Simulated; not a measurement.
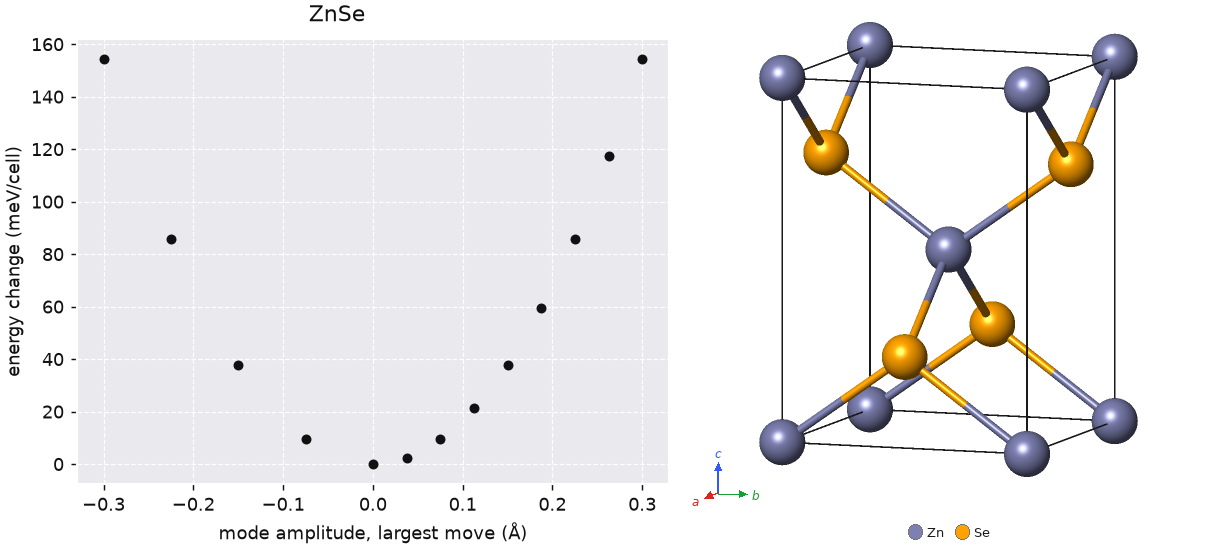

The picture above shows the energy change against mode amplitude for ZnSe, space group F-43m (No. 216). The cell is drawn beside the plot.

Starting cell:
```xyz
4
Lattice="0.0000 -2.8338 -2.8338 0.0000 2.8338 -2.8338 5.6676 0.0000 0.0000" Properties=species:S:1:pos:R:3 pbc="T T T"
Zn    2.8338    0.0000   -2.8338
Zn    0.0000    0.0000    0.0000
Se    1.4169    1.4169   -1.4169
Se    4.2507   -1.4169   -1.4169
```

Displacement pattern for amplitude 1 (x, y, z for each atom, in the order of the cell):
| atom | x | y | z |
| --- | --- | --- | --- |
| Zn1 | 0.00 | 1.00 | 0.00 |
| Zn2 | 0.00 | −1.00 | 0.00 |
| Se3 | 0.00 | 0.00 | 0.73 |
| Se4 | 0.00 | 0.00 | −0.73 |

Calculation: a normal mode of the cell frozen into a crystal at growing amplitude, by plane-wave density functional theory with PAW datasets, free energies less that of the undisturbed cell, pressure positive in compression; scalar-relativistic. Level: PBE, no spin polarisation.

wave cutoff 420 eV; k mesh 8×8×6; occupations Gaussian; smearing width 0.05 eV; k shift (0, 0, 0) (mesh steps); start as given.

The points at mode amplitude −0.225, −0.075, 0.15 and 0.3 follow from computed ones by symmetry.

From this curve and the settings, what does the calculation give for the force along the mode, pressure and gap on the k mesh at the same points?

The force along the mode falls from 1.05 eV/Å at mode amplitude −0.3000 Å to −1.05 eV/Å at 0.3000 Å, and changes sign near 0.000 Å. The pressure goes from 1.119 GPa at mode amplitude −0.3000 Å to 1.119 GPa at 0.3000 Å, not monotonically, with a high of 2.103 GPa at 0.0000 Å. The gap on the k mesh stays open and runs from 1.176 eV at mode amplitude −0.3000 Å to 1.176 eV at 0.3000 Å, with its largest value, 1.288 eV, at 0.0000 Å.

```json
{"mode amplitude, largest move (Å)": "-0.3000", "force along the mode (eV/Å)": "1.05", "pressure (GPa)": "1.119", "gap on the k mesh (eV)": "1.176"}
{"mode amplitude, largest move (Å)": "-0.2250", "force along the mode (eV/Å)": "0.77", "pressure (GPa)": "1.541", "gap on the k mesh (eV)": "1.224"}
{"mode amplitude, largest move (Å)": "-0.1500", "force along the mode (eV/Å)": "0.51", "pressure (GPa)": "1.851", "gap on the k mesh (eV)": "1.259"}
{"mode amplitude, largest move (Å)": "-0.0750", "force along the mode (eV/Å)": "0.25", "pressure (GPa)": "2.040", "gap on the k mesh (eV)": "1.281"}
{"mode amplitude, largest move (Å)": "0.0000", "force along the mode (eV/Å)": "0.00", "pressure (GPa)": "2.103", "gap on the k mesh (eV)": "1.288"}
{"mode amplitude, largest move (Å)": "0.0375", "force along the mode (eV/Å)": "-0.13", "pressure (GPa)": "2.087", "gap on the k mesh (eV)": "1.287"}
{"mode amplitude, largest move (Å)": "0.0750", "force along the mode (eV/Å)": "-0.25", "pressure (GPa)": "2.040", "gap on the k mesh (eV)": "1.281"}
{"mode amplitude, largest move (Å)": "0.1125", "force along the mode (eV/Å)": "-0.38", "pressure (GPa)": "1.961", "gap on the k mesh (eV)": "1.272"}
{"mode amplitude, largest move (Å)": "0.1500", "force along the mode (eV/Å)": "-0.51", "pressure (GPa)": "1.851", "gap on the k mesh (eV)": "1.259"}
{"mode amplitude, largest move (Å)": "0.1875", "force along the mode (eV/Å)": "-0.64", "pressure (GPa)": "1.710", "gap on the k mesh (eV)": "1.243"}
{"mode amplitude, largest move (Å)": "0.2250", "force along the mode (eV/Å)": "-0.77", "pressure (GPa)": "1.541", "gap on the k mesh (eV)": "1.224"}
{"mode amplitude, largest move (Å)": "0.2625", "force along the mode (eV/Å)": "-0.91", "pressure (GPa)": "1.343", "gap on the k mesh (eV)": "1.201"}
{"mode amplitude, largest move (Å)": "0.3000", "force along the mode (eV/Å)": "-1.05", "pressure (GPa)": "1.119", "gap on the k mesh (eV)": "1.176"}
```

Limits of the calculation: reference crystal is not relaxed.

Time and hardware: 9 of the runs behind this (PBE single point; inputs of 4 atoms) took 19 to 30 s of wall time each (median 21 s), on 2 threads of Arm Neoverse N1. Launch command: `dft run input.yaml --threads 2 --pin off --max-ram 5120MiB --backend cpu --events-out ev --progress --plain --runs-dir out`. The hosts were shared with other jobs. The program was a development build.
